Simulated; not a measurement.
Geometry relaxation, with input and output: Ta$_{3}$HN$_{3}$ (part 1 of 2)

- system: Ta$_{3}$HN$_{3}$ (slab, 7 atoms in the cell)
- method: DFT r2SCAN, scalar-relativistic, plane waves, PAW, no spin polarisation

The structure derives from an entry of the Crystallography Open Database. The input holds or restrains some coordinates. It belongs to a series of runs on one base structure; here: H put at a hollow N-N-N site.

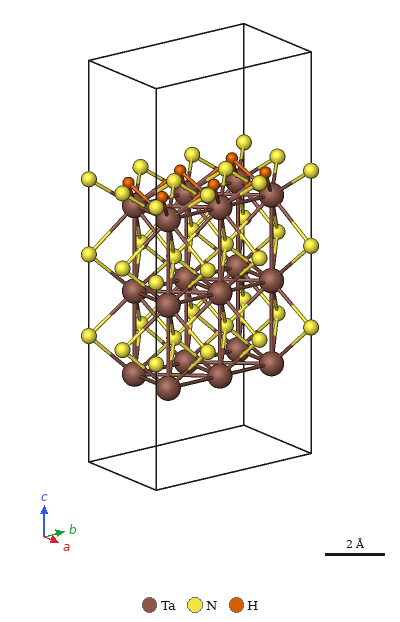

Fig. 1: The input geometry (ball-and-stick view of the 2 × 3 repeat of the cell, with the vacuum cut short, seen slightly off an axis). An atom can appear more than once, as a periodic image.

Key numbers

| quantity | value |
| --- | --- |
| outcome | converged under the restraints of the input |
| electrons treated | 55 |
| free energy | −31005.9602 eV |
| work function, top face | 6.07 eV |
| work function, bottom face | 5.15 eV |
| Fermi energy | 2.904 eV |
| gap on the k-point mesh | none (metallic) |
| final volume | 195.70 Å³ |
| work function (upper face) | 6.07 eV |
| largest force (length of the vector) at the end, held atoms and coordinates included | 0.323 eV/Å |
| hardware | 2 threads of AMD EPYC (Zen 5), 32 GiB of memory available, shared host |
| wall time | 54 s (CPU time 1.8 min) |
| peak memory | 0.99 GiB |

Remarks

The program warns: the exchange-correlation potential is rough where the density is thin. Spin–orbit coupling is left out, which matters for Ta. The cell holds an odd number of electrons but the run has no spin polarisation.

The input
```yaml
crystal:
  lattice:
    - [2.9361543272, 0.0, 0.0]
    - [-1.4680771636, 2.5427842368, 0.0]
    - [0.0, 0.0, 26.2115463819]
  atoms:
    - { symbol: Ta, position: [0.3333333333, 0.6666666667, 0.3242845682] }
    - { symbol: "N", position: [0.0, 0.0, 0.3793102906] }
    - { symbol: Ta, position: [0.3333333333, 0.6666666667, 0.4343360131] }
    - { symbol: "N", position: [0.0, 0.0, 0.4874333139] }
    - { symbol: Ta, position: [0.3333333333, 0.6666666667, 0.5476823742] }
    - { symbol: "N", position: [0.0, 0.0, 0.5871021027] }
    - { symbol: H, position: [0.6666666667, 0.3333333333, 0.5893911703] }
basis:
  ecutwfc: 500
kpoints:
  mp_grid: { grid: [12, 12, 1] }
hamiltonian:
  xc: r2scan
scf:
  occupations: { method: gaussian, width: 0.1 }
output:
  forces: true
  eigenvalues: true
  write_density: true
  write_potential: true
  elf: true
  volumetric_format: npy
relax:
  adjacent_minimum: "off"
  f_tol: 0.03
  max_steps: 70
  constraints: [{ sites: [0, 1, 2] }]
efield:
  axis: 3
  dipole_correction: true
  ramp_width: 0.04
```

Command:
```bash
dft run input.yaml --threads 2 --pin off --max-ram 5120MiB --backend cpu --events-out ev --progress --plain --runs-dir out
```

Output
```
Engine: dft, x86_64-unknown-linux-gnu
Pseudopotentials: kind: paw
Pseudopotential: Ta, paw, valence charge 13, recommended cutoff 500 eV (meta_gga), Ta.paw
Pseudopotential: N, paw, valence charge 5, recommended cutoff 500 eV (meta_gga), N.paw
Pseudopotential: H, paw, valence charge 1, recommended cutoff 500 eV (meta_gga), H.paw
Functional definition: r2SCAN
  parameter k0 = 0.174
  parameter k1 = 0.065
  parameter a1 = 4.9479
  exchange = r2scan_x(k0 = k0, k1 = k1, a1 = a1)
  correlation = r2scan_c
Crystal: 7 atoms, lattice volume = 195.696 Å³
Basis set: ecut = 500 eV, 5075 PW (Γ), exchange–correlation on 96×96×768 points (64 copies of the dense FFT grid, shifted against one another)
Bands: 35, of which v1, the nominal top of the filled ones, is band 28 counted from 1 (27 counted from 0)
Symmetry: 6 space group operations
Space group: P3m1 (ITA 156), of the structure as read, at distance tolerance 5.8e-5 Å
k-points: 19 of 144 (time reversal used)
Non-local potential: Ta, projectors of the file, l = 0: 3, l = 1: 2, l = 2: 2, l = 3: 1
Non-local potential: N, projectors of the file, l = 0: 2, l = 1: 2, l = 2: 1
Non-local potential: H, projectors of the file, l = 0: 2, l = 1: 1
PAW form: soft (Blöchl's): semilocal exchange-correlation on the pseudo side does not see the compensation charge
PAW frozen core: Ta, regenerated for the run's functional (the file was generated under x = pbe(κ = 0.804, μ = 0.2195149727645171), c = pbe(β = 0.06672455060314922))
PAW frozen core: N, regenerated for the run's functional (the file was generated under x = pbe(κ = 0.804, μ = 0.2195149727645171), c = pbe(β = 0.06672455060314922))
PAW one-centre angular grid: Ta, 590 points (default); XC on 160 Gauss nodes
PAW one-centre angular grid: N, 302 points (default); XC on 160 Gauss nodes
PAW one-centre angular grid: H, 302 points (default); XC on 160 Gauss nodes
Initial density: superposition of atomic densities (neutral atoms: chi_scale 0, normalization atom), corrected by the library's trained network
Initial wavefunctions: pseudopotential atomic-orbital guess
Functional: x = r2scan, c = r2scan; τ floored in thin density (d = 2e-4 eV/Å³)
SCF iter   1: F=—  HF=-31005.333428 eV  |F-HF|=—  |Δ(HF+E_count)|=         —  Δρ=1.45e-2  dr2=8.79e0  dr2_τ=4.72e-1  ethr=1.77e-3  p=0.061 e·Å  D=5.62e-2 V/Å  ΔV_dip=-1.47 eV  dr2_dipole=3.69e0  V_vac-E_F(+/−)=4.17/5.65 eV  ⟨swp⟩=8.5  Hψ=3677  notcnv=0
efield: sawtooth ramp at fractional position 0.9368 (placed from the atoms, in the widest stretch of the axis that holds none; the zero of the levels goes with the place), width 0.0400; the density the first Hamiltonian is built on has a dipole p = 0.061 e·Å; the dipole correction subtracts the counter field D = 5.62e-2 V/Å, which shifts the + side's vacuum level by -1.47 eV against the − side's; the planar-averaged density in the ramp window peaks in size at 9.2e-6 e/Å³
preconditioner: auto → LDOS  [metal: Δε(μ)=0.083 eV  Ē_g=10.001 eV  σ=0.100 eV  W_gap=0.39  n_scr=18 (ndim 8)  ℏωp=14.8 eV  f_vac=0.602  D(μ)=3.06/eV (n_scr^D=14)  β→1.0]
SCF iter   2: F=—  HF=-31005.594643 eV  |F-HF|=—  |Δ(HF+E_count)|=   2.61e-1  Δρ=1.35e-2  dr2=1.08e1  dr2_τ=1.01e-1  ethr=1.77e-3  p=-0.041 e·Å  D=-3.79e-2 V/Å  ΔV_dip=0.99 eV  dr2_dipole=4.06e0  V_vac-E_F(+/−)=5.79/4.80 eV  ⟨swp⟩=3.1  Hψ=1231  notcnv=0  defer=47
SCF iter   3: F=—  HF=-31005.386448 eV  |F-HF|=—  |Δ(HF+E_count)|=   2.08e-1  Δρ=2.58e-3  dr2=1.34e-2  dr2_τ=1.39e-3  ethr=1.77e-3  p=-0.010 e·Å  D=-9.32e-3 V/Å  ΔV_dip=0.24 eV  dr2_dipole=1.76e-3  V_vac-E_F(+/−)=5.39/5.15 eV  ⟨swp⟩=2.3  Hψ=948  notcnv=0  defer=45
SCF iter   4: F=—  HF=-31005.390034 eV  |F-HF|=—  |Δ(HF+E_count)|=   3.59e-3  Δρ=1.01e-3  dr2=6.98e-3  dr2_τ=3.52e-4  ethr=2.44e-5  p=-0.017 e·Å  D=-1.56e-2 V/Å  ΔV_dip=0.41 eV  dr2_dipole=1.77e-3  V_vac-E_F(+/−)=5.57/5.16 eV  ⟨swp⟩=3.1  Hψ=1408  notcnv=0  defer=44
SCF iter   5: F=—  HF=-31005.390143 eV  |F-HF|=—  |Δ(HF+E_count)|=   1.09e-4  Δρ=4.43e-4  dr2=4.36e-4  dr2_τ=5.32e-5  ethr=1.27e-5  p=-0.019 e·Å  D=-1.72e-2 V/Å  ΔV_dip=0.45 eV  dr2_dipole=2.79e-5  V_vac-E_F(+/−)=5.60/5.15 eV  ⟨swp⟩=2.0  Hψ=823  notcnv=0  defer=44
SCF iter   6: F=—  HF=-31005.390277 eV  |F-HF|=—  |Δ(HF+E_count)|=   1.34e-4  Δρ=1.95e-4  dr2=1.23e-4  dr2_τ=1.16e-5  ethr=7.92e-7  p=-0.018 e·Å  D=-1.67e-2 V/Å  ΔV_dip=0.44 eV  dr2_dipole=1.08e-5  V_vac-E_F(+/−)=5.59/5.16 eV  ⟨swp⟩=2.8  Hψ=1130  notcnv=0  defer=44
SCF iter   7: F=-31005.390322 eV  HF=-31005.390307 eV  |F-HF|=1.52e-5  |Δ(HF+E_count)|=   3.04e-5  Δρ=6.46e-5  dr2=6.15e-6  dr2_τ=2.41e-7  ethr=4.09e-8  p=-0.018 e·Å  D=-1.65e-2 V/Å  ΔV_dip=0.43 eV  dr2_dipole=7.91e-11  V_vac-E_F(+/−)=5.59/5.16 eV  ⟨swp⟩=24.4  Hψ=8219  notcnv=0
SCF 1 converged in 7 iterations: F = -31005.390322 eV  dr2 = 6.15e-6
  greatest PAW one-centre occupation: 0.998 electrons in one spin orbital (limit 2), on the Ta atom at site 4 (counted from 0), in its partial waves of l = 0
relax step   1: F+E_penalty+E_count = -31005.39032224 eV  Δ(F+E_penalty+E_count) = +0.000e0 eV  max|allowed force component| = 4.426e0 eV/Å  Δτ_max = 0.0000 Å  (7 SCF iters, dr2 threshold 2.25e-5 eV, accepted)
Initial density: handed on by an earlier stage of this run
Initial wavefunctions: those handed on with the density
iter 1 solved again at ethr=6.65e-4 eV; its pass at ethr=3.10e-3 eV (dr2=3.66e-1 eV) is discarded
SCF iter   1: F=—  HF=-31005.912405 eV  |F-HF|=—  |Δ(HF+E_count)|=         —  Δρ=9.50e-3  dr2=3.75e-1  dr2_τ=5.82e-1  ethr=6.65e-4  p=-0.018 e·Å  D=-1.65e-2 V/Å  ΔV_dip=0.43 eV  dr2_dipole=1.11e-1  V_vac-E_F(+/−)=5.62/5.19 eV  ⟨swp⟩=1.9  Hψ=2756  notcnv=0  defer=39
efield: sawtooth ramp at fractional position 0.9368 (handed on by an earlier solve), width 0.0400; the density the first Hamiltonian is built on has a dipole p = -0.018 e·Å; the dipole correction subtracts the counter field D = -1.65e-2 V/Å, which shifts the + side's vacuum level by +0.43 eV against the − side's; the planar-averaged density in the ramp window peaks in size at 7.9e-7 e/Å³
preconditioner: auto → LDOS  [metal: Δε(μ)=0.079 eV  Ē_g=9.815 eV  σ=0.100 eV  W_gap=0.40  n_scr=18 (ndim 8)  ℏωp=14.8 eV  f_vac=0.598  D(μ)=3.51/eV (n_scr^D=14)  β→1.0]
SCF iter   2: F=—  HF=-31005.874874 eV  |F-HF|=—  |Δ(HF+E_count)|=   3.75e-2  Δρ=5.52e-3  dr2=9.47e-2  dr2_τ=4.66e-3  ethr=6.65e-4  p=-0.073 e·Å  D=-6.70e-2 V/Å  ΔV_dip=1.76 eV  dr2_dipole=2.34e-3  V_vac-E_F(+/−)=6.92/5.17 eV  ⟨swp⟩=3.3  Hψ=1289  notcnv=0  defer=39
SCF iter   3: F=—  HF=-31005.862975 eV  |F-HF|=—  |Δ(HF+E_count)|=   1.19e-2  Δρ=9.89e-4  dr2=1.76e-3  dr2_τ=5.17e-4  ethr=1.72e-4  p=-0.062 e·Å  D=-5.75e-2 V/Å  ΔV_dip=1.51 eV  dr2_dipole=5.10e-6  V_vac-E_F(+/−)=6.67/5.17 eV  ⟨swp⟩=2.3  Hψ=1102  notcnv=0  defer=43
SCF iter   4: F=—  HF=-31005.863422 eV  |F-HF|=—  |Δ(HF+E_count)|=   4.47e-4  Δρ=4.31e-4  dr2=4.86e-4  dr2_τ=6.27e-5  ethr=3.20e-6  p=-0.064 e·Å  D=-5.89e-2 V/Å  ΔV_dip=1.54 eV  dr2_dipole=1.14e-7  V_vac-E_F(+/−)=6.71/5.16 eV  ⟨swp⟩=3.0  Hψ=1306  notcnv=0  defer=43
SCF iter   5: F=—  HF=-31005.863457 eV  |F-HF|=—  |Δ(HF+E_count)|=   3.56e-5  Δρ=1.99e-4  dr2=8.70e-5  dr2_τ=1.52e-5  ethr=1.82e-7  p=-0.064 e·Å  D=-5.91e-2 V/Å  ΔV_dip=1.55 eV  dr2_dipole=5.02e-9  V_vac-E_F(+/−)=6.71/5.16 eV  ⟨swp⟩=25.9  Hψ=9349  notcnv=0
SCF iter   6: F=-31005.863457 eV  HF=-31005.863458 eV  |F-HF|=1.09e-6  |Δ(HF+E_count)|=   7.99e-7  Δρ=5.14e-5  dr2=5.57e-6  dr2_τ=2.31e-7  ethr=1.58e-7  p=-0.064 e·Å  D=-5.93e-2 V/Å  ΔV_dip=1.55 eV  dr2_dipole=6.45e-8  V_vac-E_F(+/−)=6.72/5.16 eV  ⟨swp⟩=18.8  Hψ=8094  notcnv=0
SCF 2 converged in 6 iterations: F = -31005.863457 eV  dr2 = 5.57e-6
[... from here on the iterations of each SCF are left out, up to the last one ...]
relax step   2: F+E_penalty+E_count = -31005.86345706 eV  Δ(F+E_penalty+E_count) = -4.731e-1 eV  max|allowed force component| = 1.057e0 eV/Å  Δτ_max = 0.1281 Å  (6 SCF iters, dr2 threshold 1.00e-4 eV, accepted)
efield: sawtooth ramp at fractional position 0.9368 (handed on by an earlier solve), width 0.0400; the density the first Hamiltonian is built on has a dipole p = -0.064 e·Å; the dipole correction subtracts the counter field D = -5.93e-2 V/Å, which shifts the + side's vacuum level by +1.55 eV against the − side's; the planar-averaged density in the ramp window peaks in size at 1.6e-6 e/Å³
preconditioner: auto → LDOS  [metal: Δε(μ)=0.052 eV  Ē_g=9.744 eV  σ=0.100 eV  W_gap=0.28  n_scr=18 (ndim 8)  ℏωp=14.8 eV  f_vac=0.595  D(μ)=2.84/eV (n_scr^D=12)  β→1.0]
SCF 3 converged in 5 iterations: F = -31005.897126 eV  dr2 = 2.07e-6
relax step   3: F+E_penalty+E_count = -31005.89712606 eV  Δ(F+E_penalty+E_count) = -3.367e-2 eV  max|allowed force component| = 1.648e-1 eV/Å  Δτ_max = 0.0743 Å  (5 SCF iters, dr2 threshold 6.98e-5 eV, accepted)
efield: sawtooth ramp at fractional position 0.9368 (handed on by an earlier solve), width 0.0400; the density the first Hamiltonian is built on has a dipole p = -0.079 e·Å; the dipole correction subtracts the counter field D = -7.26e-2 V/Å, which shifts the + side's vacuum level by +1.90 eV against the − side's; the planar-averaged density in the ramp window peaks in size at 8.4e-7 e/Å³
preconditioner: auto → LDOS  [insulator: Δε(μ)=0.180 eV  Ē_g=9.770 eV  σ=0.100 eV  W_gap=0.73  n_scr=18 (ndim 8)  ℏωp=14.8 eV  f_vac=0.596  D(μ)=2.57/eV (n_scr^D=12)  ε∞_Penn≈3.3  β→1.0]
SCF 4 converged in 6 iterations: F = -31005.898143 eV  dr2 = 1.90e-7
relax step   4: F+E_penalty+E_count = -31005.89814332 eV  Δ(F+E_penalty+E_count) = -1.017e-3 eV  max|allowed force component| = 1.185e-1 eV/Å  Δτ_max = 0.0285 Å  (6 SCF iters, dr2 threshold 1.70e-6 eV, accepted)
efield: sawtooth ramp at fractional position 0.9368 (handed on by an earlier solve), width 0.0400; the density the first Hamiltonian is built on has a dipole p = -0.077 e·Å; the dipole correction subtracts the counter field D = -7.16e-2 V/Å, which shifts the + side's vacuum level by +1.88 eV against the − side's; the planar-averaged density in the ramp window peaks in size at 1.1e-6 e/Å³
preconditioner: auto → LDOS  [insulator: Δε(μ)=0.185 eV  Ē_g=9.763 eV  σ=0.100 eV  W_gap=0.69  n_scr=18 (ndim 8)  ℏωp=14.8 eV  f_vac=0.595  D(μ)=2.48/eV (n_scr^D=12)  ε∞_Penn≈3.3  β→1.0]
SCF 5 converged in 6 iterations: F = -31005.899510 eV  dr2 = 1.29e-8
relax step   5: F+E_penalty+E_count = -31005.89951014 eV  Δ(F+E_penalty+E_count) = -1.367e-3 eV  max|allowed force component| = 6.430e-2 eV/Å  Δτ_max = 0.0221 Å  (6 SCF iters, accepted)
efield: sawtooth ramp at fractional position 0.9368 (handed on by an earlier solve), width 0.0400; the density the first Hamiltonian is built on has a dipole p = -0.076 e·Å; the dipole correction subtracts the counter field D = -6.99e-2 V/Å, which shifts the + side's vacuum level by +1.83 eV against the − side's; the planar-averaged density in the ramp window peaks in size at 1.2e-6 e/Å³
preconditioner: auto → LDOS  [metal: Δε(μ)=0.097 eV  Ē_g=9.744 eV  σ=0.100 eV  W_gap=0.49  n_scr=18 (ndim 8)  ℏωp=14.8 eV  f_vac=0.594  D(μ)=2.40/eV (n_scr^D=12)  β→1.0]
SCF 6 converged in 6 iterations: F = -31005.907823 eV  dr2 = 5.83e-7
relax step   6: F+E_penalty+E_count = -31005.90782331 eV  Δ(F+E_penalty+E_count) = -8.313e-3 eV  max|allowed force component| = 4.175e-1 eV/Å  Δτ_max = 0.1036 Å  (6 SCF iters, dr2 threshold 1.22e-6 eV, accepted)
efield: sawtooth ramp at fractional position 0.9368 (handed on by an earlier solve), width 0.0400; the density the first Hamiltonian is built on has a dipole p = -0.066 e·Å; the dipole correction subtracts the counter field D = -6.15e-2 V/Å, which shifts the + side's vacuum level by +1.61 eV against the − side's; the planar-averaged density in the ramp window peaks in size at 1.6e-6 e/Å³
preconditioner: auto → LDOS  [metal: Δε(μ)=0.075 eV  Ē_g=9.713 eV  σ=0.100 eV  W_gap=0.38  n_scr=18 (ndim 8)  ℏωp=14.8 eV  f_vac=0.591  D(μ)=2.60/eV (n_scr^D=12)  β→1.0]
SCF 7 converged in 6 iterations: F = -31005.939997 eV  dr2 = 5.08e-6
relax step   7: F+E_penalty+E_count = -31005.93999652 eV  Δ(F+E_penalty+E_count) = -3.217e-2 eV  max|allowed force component| = 7.069e-1 eV/Å  Δτ_max = 0.1957 Å  (6 SCF iters, dr2 threshold 5.13e-5 eV, accepted)
efield: sawtooth ramp at fractional position 0.9368 (handed on by an earlier solve), width 0.0400; the density the first Hamiltonian is built on has a dipole p = -0.047 e·Å; the dipole correction subtracts the counter field D = -4.33e-2 V/Å, which shifts the + side's vacuum level by +1.14 eV against the − side's; the planar-averaged density in the ramp window peaks in size at 9.1e-7 e/Å³
preconditioner: auto → LDOS  [metal: Δε(μ)=0.060 eV  Ē_g=9.650 eV  σ=0.100 eV  W_gap=0.32  n_scr=18 (ndim 8)  ℏωp=14.8 eV  f_vac=0.589  D(μ)=3.76/eV (n_scr^D=14)  β→1.0]
SCF 8 converged in 6 iterations: F = -31005.945544 eV  dr2 = 8.31e-6
relax step   8: F+E_penalty+E_count = -31005.94554443 eV  Δ(F+E_penalty+E_count) = -5.548e-3 eV  max|allowed force component| = 5.036e-1 eV/Å  Δτ_max = 0.1950 Å  (6 SCF iters, dr2 threshold 1.00e-4 eV, accepted)
efield: sawtooth ramp at fractional position 0.9368 (handed on by an earlier solve), width 0.0400; the density the first Hamiltonian is built on has a dipole p = -0.028 e·Å; the dipole correction subtracts the counter field D = -2.59e-2 V/Å, which shifts the + side's vacuum level by +0.68 eV against the − side's; the planar-averaged density in the ramp window peaks in size at 7.8e-7 e/Å³
preconditioner: auto → LDOS  [metal: Δε(μ)=0.042 eV  Ē_g=9.720 eV  σ=0.100 eV  W_gap=0.23  n_scr=18 (ndim 8)  ℏωp=14.8 eV  f_vac=0.593  D(μ)=4.00/eV (n_scr^D=16)  β→1.0]
SCF 9 converged in 5 iterations: F = -31005.959203 eV  dr2 = 6.66e-6
relax step   9: F+E_penalty+E_count = -31005.95920317 eV  Δ(F+E_penalty+E_count) = -1.366e-2 eV  max|allowed force component| = 1.981e-1 eV/Å  Δτ_max = 0.1123 Å  (5 SCF iters, dr2 threshold 1.00e-4 eV, accepted)
efield: sawtooth ramp at fractional position 0.9368 (handed on by an earlier solve), width 0.0400; the density the first Hamiltonian is built on has a dipole p = -0.041 e·Å; the dipole correction subtracts the counter field D = -3.81e-2 V/Å, which shifts the + side's vacuum level by +1.00 eV against the − side's; the planar-averaged density in the ramp window peaks in size at 5.3e-7 e/Å³
preconditioner: auto → LDOS  [metal: Δε(μ)=0.049 eV  Ē_g=9.706 eV  σ=0.100 eV  W_gap=0.26  n_scr=18 (ndim 8)  ℏωp=14.8 eV  f_vac=0.591  D(μ)=3.87/eV (n_scr^D=14)  β→1.0]
SCF 10 converged in 5 iterations: F = -31005.960211 eV  dr2 = 2.65e-6
relax step  10: F+E_penalty+E_count = -31005.96021142 eV  Δ(F+E_penalty+E_count) = -1.008e-3 eV  max|allowed force component| = 1.061e-2 eV/Å  Δτ_max = 0.0141 Å  (5 SCF iters, dr2 threshold 6.07e-6 eV, accepted)
efield: sawtooth ramp at fractional position 0.9368 (handed on by an earlier solve), width 0.0400; the density the first Hamiltonian is built on has a dipole p = -0.038 e·Å; the dipole correction subtracts the counter field D = -3.54e-2 V/Å, which shifts the + side's vacuum level by +0.93 eV against the − side's; the planar-averaged density in the ramp window peaks in size at 5.7e-7 e/Å³
preconditioner: auto → LDOS  [metal: Δε(μ)=0.055 eV  Ē_g=9.710 eV  σ=0.100 eV  W_gap=0.29  n_scr=18 (ndim 8)  ℏωp=14.8 eV  f_vac=0.591  D(μ)=3.96/eV (n_scr^D=14)  β→1.0]
SCF 11 converged in 4 iterations: F = -31005.960213 eV  dr2 = 3.10e-8
relax step  11: F+E_penalty+E_count = -31005.96021321 eV  Δ(F+E_penalty+E_count) = -1.796e-6 eV  max|allowed force component| = 1.151e-2 eV/Å  Δτ_max = 0.0000 Å  (4 SCF iters, accepted)
iter 1 solved again at ethr=5.56e-11 eV; its pass at ethr=3.10e-3 eV (dr2=3.06e-8 eV) is discarded
SCF iter   1: F=—  HF=-31005.960213 eV  |F-HF|=—  |Δ(HF+E_count)|=         —  Δρ=2.89e-6  dr2=3.10e-8  dr2_τ=2.43e-9  ethr=5.56e-11  p=-0.038 e·Å  D=-3.53e-2 V/Å  ΔV_dip=0.92 eV  dr2_dipole=9.38e-10  V_vac-E_F(+/−)=6.07/5.15 eV  ⟨swp⟩=1.0  Hψ=2817  notcnv=0
efield: sawtooth ramp at fractional position 0.9368 (kept from the solve that this one continues, or follows in the run), width 0.0400; the density the first Hamiltonian is built on has a dipole p = -0.038 e·Å; the dipole correction subtracts the counter field D = -3.53e-2 V/Å, which shifts the + side's vacuum level by +0.92 eV against the − side's; the planar-averaged density in the ramp window peaks in size at 5.0e-7 e/Å³
SCF iter   2: F=-31005.960213 eV  HF=-31005.960213 eV  |F-HF|=1.17e-8  |Δ(HF+E_count)|=   1.52e-8  Δρ=2.56e-6  dr2=2.11e-8  dr2_τ=1.92e-9  ethr=5.56e-11  p=-0.038 e·Å  D=-3.53e-2 V/Å  ΔV_dip=0.92 eV  dr2_dipole=7.83e-11  V_vac-E_F(+/−)=6.07/5.15 eV  ⟨swp⟩=12.8  Hψ=5627  notcnv=0
SCF 12 converged in 2 iterations: F = -31005.960213 eV  dr2 = 2.11e-8
```

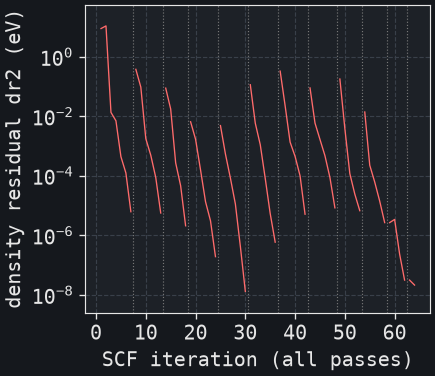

Fig. 2: Convergence of the self-consistent field: density residual dr2 against the SCF iteration. Dotted lines part the SCF passes that the log prints in full.

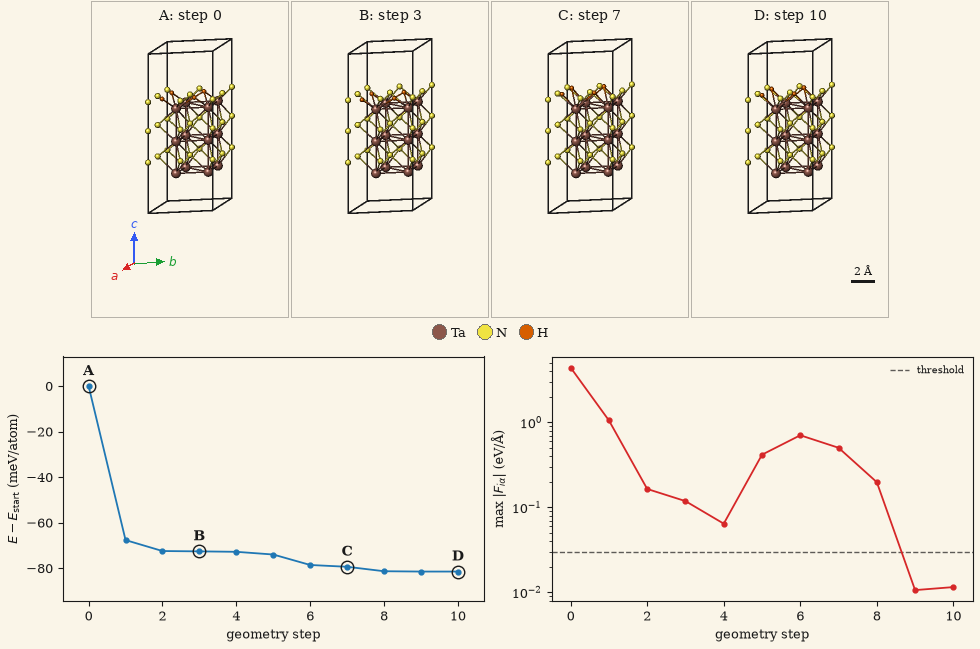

Fig. 3: Frames of the restrained relaxation (ball-and-stick view of the 2 × 2 repeat of the cell, with the vacuum cut short, seen slightly off an axis) above the curves, on which the letters mark them (the first geometry is step 0 here and step 1 in the log).
